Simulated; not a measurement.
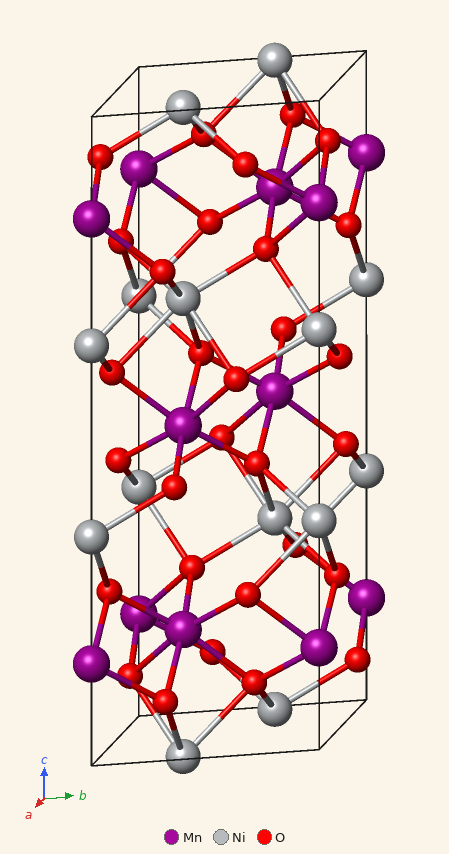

We look at a ball-and-stick model of the crystal slightly off an axis. The conventional unit cell is outlined; an atom on or near a face, edge or corner is repeated at each equivalent position.

Cell constants: a = 4.91 Å, b = 4.91 Å, c = 13.58 Å, α = 90.00°, β = 90.00°, γ = 120.00°.

The composition is MnNiO3.

Q: Identify the Bravais lattice.

A: Rhombohedral (trigonal R) lattice; the crystal system is trigonal.

Q: How many neighbours does O have, and of what kind?

A: Each O has two Mn and two Ni (about 1.9 Å to Mn, 2.0 to 2.1 Å to Ni).

Q: To which atoms is each Mn bonded?

A: Each Mn has six O in a distorted octahedral arrangement at about 1.9 Å. Some metal-metal contacts may not be counted.

Q: How far does the bonding extend?

A: The bonds build a three-dimensional framework.

The starting point was a structure listed in the Materials Project. Earlier steps of the study, as a rule a relaxation of our own, may have changed the cell and positions, so they can lie some per cent off the listed ones. The program was used for an electronic-structure calculation on it.

Cost: the r2SCAN single point behind this (10 atoms in its input) needed 68 s on 2 threads of Intel Xeon at 2.7 GHz, with a peak memory of 1 GiB. Command: `dft run input.yaml --threads 2 --pin off --max-ram 5120MiB --backend cpu --events-out ev --progress --plain --runs-dir out`. The host was shared, and the program was a development build.
